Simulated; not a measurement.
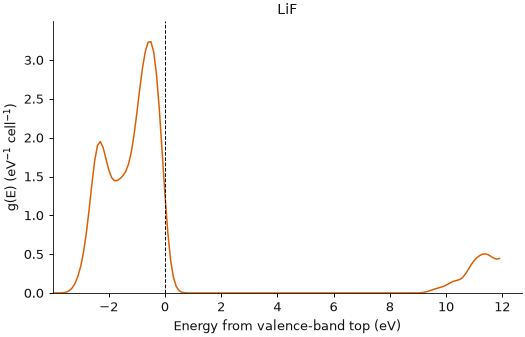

Write a caption that states what the plot shows.

Density of states of rocksalt LiF, space group Fm-3m, 2 atoms in the primitive cell, relaxed with r2SCAN (cubic a = 3.990 Å). Level of theory: PBE, built-in PAW set, no spin polarisation, no spin-orbit coupling, 10×10×10 k mesh, 420 eV cutoff. Energies are counted from the top of the valence band. The DOS curve is built from the levels of the k mesh with Gaussians 0.55 eV wide, which also blur the band edges; ripples of that width can come from the mesh.

There is a gap; over the k points computed it is 9.35 eV (direct to within 0.02 eV). Within the window shown, the tallest peak of the filled states lies 0.5 eV under the valence-band top, at about 3.2 states per eV and cell.

LDA, GGA and most meta-GGA functionals understate gaps. The cell is at 4 GPa in this functional.

The PBE band structure behind this (2 atoms in its input) needed 0.64 s (wall time) on 2 threads (processor not recorded). The command was `dft run input.yaml --threads 2 --pin off --max-ram 2211MiB --backend cpu --events-out ev --progress --plain --runs-dir out`. The program was a development build.
